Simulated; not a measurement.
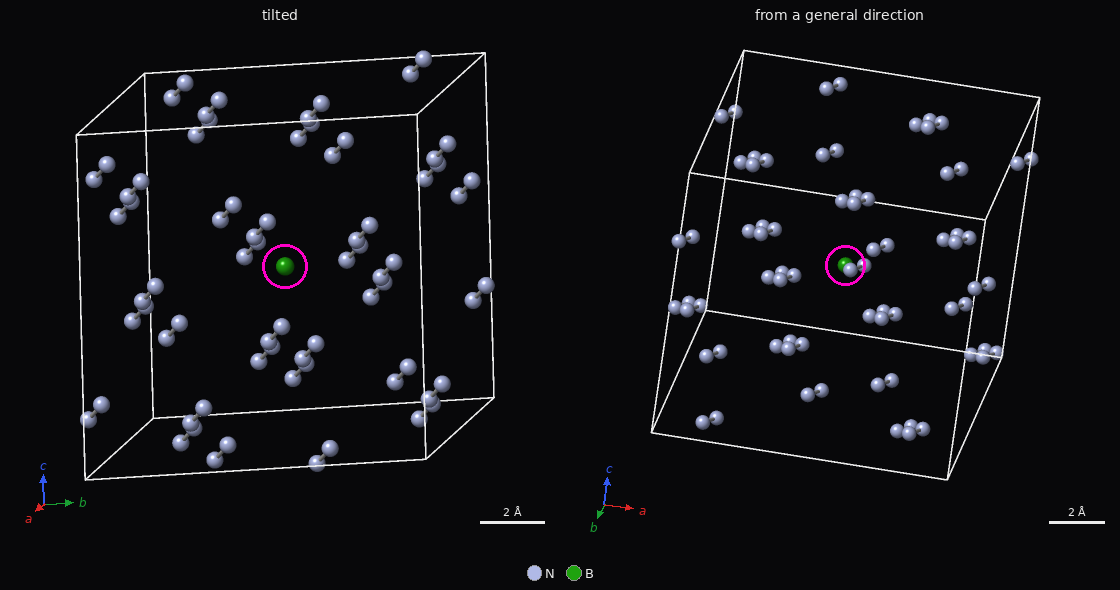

This ball-and-stick model is shown slightly off an axis and from a general direction. The parallelepiped is the supercell. The host is N, in a cell of 48 sites, and the cell is neutral. A ring marks the defect's site.

### What defect is present?

An interstitial boron atom. It has no bonds drawn to it.

Source of the structure: a structure listed in the Materials Project, repeated into a supercell with a point defect put in. Earlier steps of the study may have refined or changed the cell and positions. It was set up as input for a calculation with the program.

Cost: the PBEsol relaxation behind this was stopped at its time limit after 10 min of wall time on 4 threads of AMD EPYC 9R45 (Zen 5). Shared machine; development build.
